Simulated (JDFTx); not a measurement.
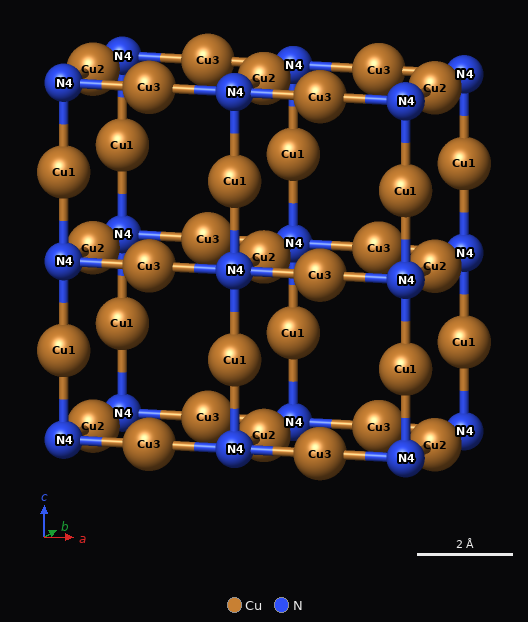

Figure 1. The starting structure (ball-and-stick view of the cell of the calculation, repeated 2 × 1 × 2, seen slightly off an axis; atoms are numbered from 1 in the order of the input). Near neighbours in the crystal (not all of them lie inside the picture): Cu has 2 N at 1.90 Å; N has 6 Cu at 1.90 Å.

# Geometry relaxation of Cu₃N (part 1 of 2)

- system: Cu₃N (Pm-3m, 4 atoms in the cell)
- method: Kohn-Sham DFT of a periodic cell, r2SCAN, SG15-PBE-1.2, no spin polarisation (JDFTx 1.7.0 (patched build))

The structure derives from an entry of the Crystallography Open Database.

**The program's output**
```
*************** JDFTx 1.7.0 (patched build) ***************

Input parsed successfully to the following command list (including defaults):
[... the input with its defaults ...]

---------- Setting up symmetries ----------

Found 48 point-group symmetries of the bravais lattice
Found 48 space-group symmetries with basis
Applied RMS atom displacement 0 bohrs to make symmetries exact.

---------- Initializing the Grid ----------
R =
[      7.19419            0            0  ]
[            0      7.19419            0  ]
[            0            0      7.19419  ]
unit cell volume = 372.345
G =
[    0.87337          0          0  ]
[          0    0.87337          0  ]
[          0          0    0.87337  ]
Minimum fftbox size, Smin = [  68  68  68  ]
Chosen fftbox size, S = [  70  70  70  ]

---------- Initializing tighter grid for wavefunction operations ----------
R =
[      7.19419            0            0  ]
[            0      7.19419            0  ]
[            0            0      7.19419  ]
unit cell volume = 372.345
G =
[    0.87337          0          0  ]
[          0    0.87337          0  ]
[          0          0    0.87337  ]
Minimum fftbox size, Smin = [  48  48  48  ]
Chosen fftbox size, S = [  48  48  48  ]

---------- Exchange Correlation functional ----------
Initialized LibXC exchange functional 'Re-regularized SCAN exchange by Furness et al'
Initialized LibXC correlation functional 'Re-regularized SCAN correlation by Furness et al'

---------- Setting up pseudopotentials ----------
Width of ionic core gaussian charges (only for fluid interactions / plotting) set to 0

Reading pseudopotential file 'pseudo/Cu.upf':
  'Cu' pseudopotential, 'PBE' functional
  Generated using ONCVPSP code by D. R. Hamann
  19 valence electrons, 0 orbitals, 6 projectors, 602 radial grid points, with lMax = 2
  Core radius for overlap checks: 1.69 bohrs.

Reading pseudopotential file 'pseudo/N.upf':
  'N' pseudopotential, 'PBE' functional
  Generated using ONCVPSP code by D. R. Hamann
  5 valence electrons, 0 orbitals, 4 projectors, 602 radial grid points, with lMax = 1
  Core radius for overlap checks: 1.35 bohrs.

Initialized 2 species with 4 total atoms.

Folded 1 k-points by 3x3x3 to 27 k-points.

---------- Setting up k-points, bands, fillings ----------
Reduced to 4 k-points under symmetry.
Computing the number of bands and number of electrons
Calculating initial fillings.
nElectrons:  62.000000   nBands: 40   nStates: 4

----- Setting up reduced wavefunction bases (one per k-point) -----
average nbasis = 6288.778 , ideal nbasis = 6287.735

---------- Setting up ewald sum ----------
Optimum gaussian width for ewald sums = 2.277973 bohr.
Real space sum over 1331 unit cells with max indices [  5  5  5  ]
Reciprocal space sum over 2197 terms with max indices [  6  6  6  ]

---------- Allocating electronic variables ----------
Initializing wave functions:  (No orbitals for LCAO)  bandwidth-limited random numbers

--------- Lattice Minimization ---------

Setting the auxilliary hamiltonian equal to the subspace hamiltonian.

-------- Electronic minimization -----------
Will mix electronic and kinetic density at each iteration.
	FillingsUpdate:  mu: +2.684358177  nElectrons: 62.000000
	FillingsUpdate:  mu: -1.447688363  nElectrons: 62.000000
SCF: Cycle:  0   F: -504.471573989463991   dF: -2.324e+02   |Residual|: 2.490e+01   |deigs|: 4.934e+00
	FillingsUpdate:  mu: -1.484799216  nElectrons: 62.000000
SCF: Cycle:  1   F: -534.669883258328809   dF: -3.020e+01   |Residual|: 5.024e+01   |deigs|: 9.225e-01
	FillingsUpdate:  mu: -2.344427337  nElectrons: 62.000000
SCF: Cycle:  2   F: -507.213963995456368   dF: +2.746e+01   |Residual|: 1.025e+02   |deigs|: 1.946e+00
	FillingsUpdate:  mu: -2.135325795  nElectrons: 62.000000
SCF: Cycle:  3   F: -490.942574496393433   dF: +1.627e+01   |Residual|: 1.212e+02   |deigs|: 2.623e-01
	FillingsUpdate:  mu: -0.100000000  nElectrons: 62.000000
SCF: Cycle:  4   F: -549.443474136174018   dF: -5.850e+01   |Residual|: 3.286e+01   |deigs|: 5.537e+00
	FillingsUpdate:  mu: -1.956390792  nElectrons: 62.000000
SCF: Cycle:  5   F: +472.348175083590945   dF: +1.022e+03   |Residual|: 2.300e+02   |deigs|: 6.250e+01
	FillingsUpdate:  mu: -1.929854098  nElectrons: 62.000000
SCF: Cycle:  6   F: +136.360198540673366   dF: -3.360e+02   |Residual|: 1.380e+02   |deigs|: 3.716e+01
	FillingsUpdate:  mu: +1.778454585  nElectrons: 62.000000
SCF: Cycle:  7   F: -489.429712129958773   dF: -6.258e+02   |Residual|: 3.093e+01   |deigs|: 7.739e+01
	FillingsUpdate:  mu: +0.720736907  nElectrons: 62.000000
SCF: Cycle:  8   F: -527.113871225015714   dF: -3.768e+01   |Residual|: 1.625e+01   |deigs|: 9.359e-01
	FillingsUpdate:  mu: +0.470191737  nElectrons: 62.000000
SCF: Cycle:  9   F: -546.567572346704310   dF: -1.945e+01   |Residual|: 7.815e+00   |deigs|: 2.179e-01
	FillingsUpdate:  mu: +0.477503241  nElectrons: 62.000000
[... 48 further cycles ...]
SCF: Cycle: 58   F: -557.782689806414623   dF: -1.977e-06   |Residual|: 9.221e-03   |deigs|: 2.820e-04
	FillingsUpdate:  mu: +0.435278942  nElectrons: 62.000000
SCF: Cycle: 59   F: -557.782694561983931   dF: -4.756e-06   |Residual|: 2.329e-03   |deigs|: 3.260e-04
	FillingsUpdate:  mu: +0.435302919  nElectrons: 62.000000
SCF: Cycle: 60   F: -557.782694767681164   dF: -2.057e-07   |Residual|: 2.369e-03   |deigs|: 2.968e-05
	FillingsUpdate:  mu: +0.435243207  nElectrons: 62.000000
SCF: Cycle: 61   F: -557.782695074265007   dF: -3.066e-07   |Residual|: 8.380e-04   |deigs|: 6.925e-05
	FillingsUpdate:  mu: +0.435238541  nElectrons: 62.000000
SCF: Cycle: 62   F: -557.782695117204867   dF: -4.294e-08   |Residual|: 3.200e-04   |deigs|: 7.647e-06
	FillingsUpdate:  mu: +0.435247857  nElectrons: 62.000000
SCF: Cycle: 63   F: -557.782695140581723   dF: -2.338e-08   |Residual|: 1.891e-04   |deigs|: 1.089e-05
	FillingsUpdate:  mu: +0.435251644  nElectrons: 62.000000
SCF: Cycle: 64   F: -557.782695146196602   dF: -5.615e-09   |Residual|: 9.654e-05   |deigs|: 5.246e-06
	FillingsUpdate:  mu: +0.435252383  nElectrons: 62.000000
SCF: Cycle: 65   F: -557.782695148907123   dF: -2.711e-09   |Residual|: 8.958e-05   |deigs|: 1.110e-06
	FillingsUpdate:  mu: +0.435254588  nElectrons: 62.000000
SCF: Cycle: 66   F: -557.782695149763754   dF: -8.566e-10   |Residual|: 1.802e-05   |deigs|: 2.694e-06
	FillingsUpdate:  mu: +0.435255632  nElectrons: 62.000000
SCF: Cycle: 67   F: -557.782695150127893   dF: -3.641e-10   |Residual|: 4.498e-06   |deigs|: 1.116e-06
SCF: Converged (|Delta E|<1.000000e-09 for 2 iters).

Setting wave functions to eigenvectors of Hamiltonian
# Lattice vectors:
R =
[      7.19419            0            0  ]
[            0      7.19419            0  ]
[            0            0      7.19419  ]
unit cell volume = 372.345

# Strain tensor in Cartesian coordinates:
[            0            0            0  ]
[            0            0            0  ]
[            0            0            0  ]

# Stress tensor in Cartesian coordinates [Eh/a0^3]:
[  4.77699e-05            0            0  ]
[            0  4.77699e-05            0  ]
[            0            0  4.77699e-05  ]

# Ionic positions in lattice coordinates:
ion Cu   0.000000000000000   0.000000000000000   0.500000000000000 1
ion Cu   0.000000000000000   0.500000000000000   0.000000000000000 1
ion Cu   0.500000000000000   0.000000000000000   0.000000000000000 1
ion N   0.000000000000000   0.000000000000000   0.000000000000000 1

# Forces in Cartesian coordinates:
force Cu   0.000000000000000   0.000000000000000  -0.000000000000000 1
force Cu   0.000000000000000  -0.000000000000000   0.000000000000000 1
force Cu   0.000000000000000  -0.000000000000000   0.000000000000000 1
force N  -0.000000000000000   0.000000000000000   0.000000000000000 1

# Energy components:
   Eewald =     -309.9827984307194697
       EH =      215.6795762279971029
     Eloc =     -479.8745887770618879
      Enl =     -187.1546785854266375
      Exc =      -55.0410275552019286
       KE =      258.5908219719096905
-------------------------------------
     Etot =     -557.7826951485030804
       TS =        0.0000000016248128
-------------------------------------
        F =     -557.7826951501278927

LatticeMinimize: Iter:   0  F: -557.782695150127893  |grad|_K:  4.282e-03

-------- Electronic minimization -----------
Will mix electronic and kinetic density at each iteration.
	FillingsUpdate:  mu: +0.435255632  nElectrons: 62.000000
	FillingsUpdate:  mu: +0.437630808  nElectrons: 62.000000
SCF: Cycle:  0   F: -557.782498605896649   dF: +1.179e-04   |Residual|: 1.688e-01   |deigs|: 2.531e-06
	FillingsUpdate:  mu: +0.435210900  nElectrons: 62.000000
SCF: Cycle:  1   F: -557.782682482144764   dF: -1.839e-04   |Residual|: 3.109e-02   |deigs|: 3.073e-03
	FillingsUpdate:  mu: +0.435971832  nElectrons: 62.000000
[... 8 further cycles ...]
SCF: Cycle: 10   F: -557.782712656540411   dF: -2.766e-10   |Residual|: 1.309e-05   |deigs|: 1.862e-06
	FillingsUpdate:  mu: +0.435961180  nElectrons: 62.000000
SCF: Cycle: 11   F: -557.782712656613398   dF: -7.299e-11   |Residual|: 5.118e-06   |deigs|: 1.109e-07
SCF: Converged (|Delta E|<1.000000e-09 for 2 iters).

Setting wave functions to eigenvectors of Hamiltonian
LatticeMinimize: 	Wolfe criterion not satisfied: alpha: 1  (E-E0)/|gdotd0|: -0.954645  gdotd/gdotd0: 0.909116 (taking cubic step)

-------- Electronic minimization -----------
Will mix electronic and kinetic density at each iteration.
	FillingsUpdate:  mu: +0.435961180  nElectrons: 62.000000
	FillingsUpdate:  mu: +0.440718613  nElectrons: 62.000000
SCF: Cycle:  0   F: -557.781886388257362   dF: +4.714e-04   |Residual|: 3.376e-01   |deigs|: 9.639e-06
	FillingsUpdate:  mu: +0.435867252  nElectrons: 62.000000
SCF: Cycle:  1   F: -557.782626103992470   dF: -7.397e-04   |Residual|: 6.212e-02   |deigs|: 6.144e-03
	FillingsUpdate:  mu: +0.437373723  nElectrons: 62.000000
[... 9 further cycles ...]
SCF: Cycle: 11   F: -557.782742734891599   dF: -2.477e-10   |Residual|: 7.861e-05   |deigs|: 8.064e-07
	FillingsUpdate:  mu: +0.437374144  nElectrons: 62.000000
SCF: Cycle: 12   F: -557.782742735020634   dF: -1.290e-10   |Residual|: 3.309e-05   |deigs|: 1.405e-06
SCF: Converged (|Delta E|<1.000000e-09 for 2 iters).

Setting wave functions to eigenvectors of Hamiltonian
# Lattice vectors:
R =
[      7.18677            0            0  ]
[            0      7.18677            0  ]
[            0            0      7.18677  ]
unit cell volume = 371.195

# Strain tensor in Cartesian coordinates:
[  -0.00103076            0            0  ]
[            0  -0.00103076            0  ]
[            0            0  -0.00103076  ]

# Stress tensor in Cartesian coordinates [Eh/a0^3]:
[  3.47373e-05            0            0  ]
[            0  3.47373e-05            0  ]
[            0            0  3.47373e-05  ]

# Ionic positions in lattice coordinates:
ion Cu   0.000000000000000  -0.000000000000000   0.500000000000000 1
ion Cu   0.000000000000000   0.500000000000000   0.000000000000000 1
ion Cu   0.500000000000000   0.000000000000000  -0.000000000000000 1
ion N   0.000000000000000   0.000000000000000   0.000000000000000 1

# Forces in Cartesian coordinates:
force Cu  -0.000000000000000  -0.000000000000000   0.000000000000000 1
force Cu   0.000000000000000   0.000000000000000   0.000000000000000 1
force Cu  -0.000000000000000  -0.000000000000000   0.000000000000000 1
force N  -0.000000000000000  -0.000000000000000   0.000000000000000 1

# Energy components:
   Eewald =     -310.3026462160227084
       EH =      215.4544625035113938
     Eloc =     -479.3331336117266801
      Enl =     -187.1527610930536696
      Exc =      -55.0436464226584832
       KE =      258.5949821063839522
-------------------------------------
     Etot =     -557.7827427335662378
       TS =        0.0000000014543444
-------------------------------------
        F =     -557.7827427350206335

LatticeMinimize: Iter:   1  F: -557.782742735020634  |grad|_K:  3.104e-03  alpha:  3.000e+00  linmin: -1.000e+00

-------- Electronic minimization -----------
Will mix electronic and kinetic density at each iteration.
	FillingsUpdate:  mu: +0.437374144  nElectrons: 62.000000
	FillingsUpdate:  mu: +0.455972015  nElectrons: 62.000000
SCF: Cycle:  0   F: -557.769601883491760   dF: +7.379e-03   |Residual|: 1.317e+00   |deigs|: 1.454e-04
	FillingsUpdate:  mu: +0.436783225  nElectrons: 62.000000
SCF: Cycle:  1   F: -557.780959803439259   dF: -1.136e-02   |Residual|: 2.448e-01   |deigs|: 2.401e-02
	FillingsUpdate:  mu: +0.442685348  nElectrons: 62.000000
[... 11 further cycles ...]
SCF: Cycle: 13   F: -557.782796458877101   dF: -3.655e-10   |Residual|: 1.127e-05   |deigs|: 2.890e-07
	FillingsUpdate:  mu: +0.442886218  nElectrons: 62.000000
SCF: Cycle: 14   F: -557.782796459069118   dF: -1.920e-10   |Residual|: 4.161e-06   |deigs|: 4.363e-07
SCF: Converged (|Delta E|<1.000000e-09 for 2 iters).

Setting wave functions to eigenvectors of Hamiltonian
# Lattice vectors:
R =
[      7.16761            0            0  ]
[            0      7.16761            0  ]
[            0            0      7.16761  ]
unit cell volume = 368.234

# Strain tensor in Cartesian coordinates:
[  -0.00369371            0            0  ]
[            0  -0.00369371            0  ]
[            0            0  -0.00369371  ]

# Stress tensor in Cartesian coordinates [Eh/a0^3]:
[  1.03798e-06            0            0  ]
[            0  1.03798e-06            0  ]
[            0            0  1.03798e-06  ]

# Ionic positions in lattice coordinates:
ion Cu   0.000000000000000  -0.000000000000000   0.500000000000000 1
ion Cu   0.000000000000000   0.500000000000000   0.000000000000000 1
ion Cu   0.500000000000000   0.000000000000000  -0.000000000000000 1
ion N   0.000000000000000   0.000000000000000   0.000000000000000 1

# Forces in Cartesian coordinates:
force Cu  -0.000000000000000  -0.000000000000000   0.000000000000000 1
force Cu  -0.000000000000000  -0.000000000000000  -0.000000000000000 1
force Cu  -0.000000000000000  -0.000000000000000  -0.000000000000000 1
force N  -0.000000000000000   0.000000000000000  -0.000000000000000 1

# Energy components:
   Eewald =     -311.1320290778596700
       EH =      214.8717641628891215
     Eloc =     -477.9302484165442593
      Enl =     -187.1479880350051417
      Exc =      -55.0505135118607498
       KE =      258.6062184204007508
-------------------------------------
     Etot =     -557.7827964579799982
       TS =        0.0000000010891464
-------------------------------------
        F =     -557.7827964590691181
```

Timing: the r2SCAN cell relaxation behind this (4 atoms in its input) took 11 min of wall time on 2 threads of Arm Neoverse V1. The command was `jdftx -c 2 -i Cu3N.in -o Cu3N.out`. The host was shared with other jobs, which can slow a run.
